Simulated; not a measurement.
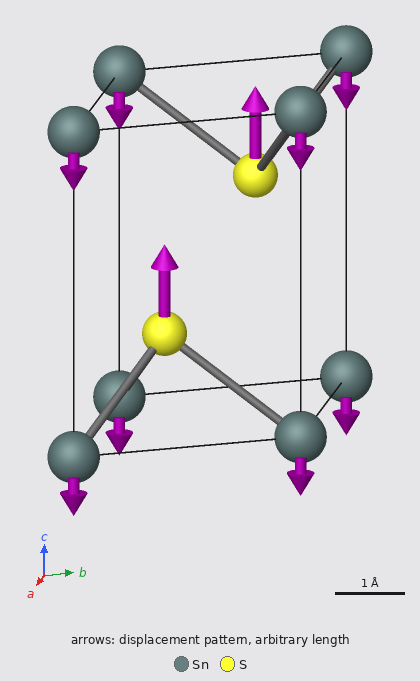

Normal modes of a crystal of SnS₂ relaxed at 20 GPa, space group P-3m1 (No. 164), at the zone centre. The optical levels lie at 250 (×2), 300 (×2), 350, 360 cm⁻¹. One mode is drawn. The purple arrows give the relative displacements of the atoms. Style: ball-and-stick. Shown: the cell of the calculation, slightly off an axis.

Computed with an electronic-structure code, DFT PBE+D3(BJ), scalar-relativistic, plane waves, PAW. Settings: plane-wave cutoff 420 eV; k-point mesh 12 × 12 × 8; occupations fermi dirac; smearing width 0.15 eV; target pressure 20 GPa; no spin polarisation.

The frequencies depend somewhat on the k-mesh and the smearing.

Which of these frequencies is the drawn mode's?

Answer. The level at 360 cm⁻¹. This is the A₂u mode, the highest optical level, infrared-active by symmetry. The S sublattice moves against the Sn sublattice, along c; the kinetic energy is shared as S 65 %, Sn 35 %. In this calculation the crystal has no gap, so free carriers would screen its infrared response.

The PBE+D3(BJ) phonon run behind this needed 1.9 min of wall time on one thread of Intel Xeon Platinum 8259CL (Skylake/Cascade Lake), with a peak memory of 1.2 GiB. The host was shared, so the time is rough. The program was a development build.
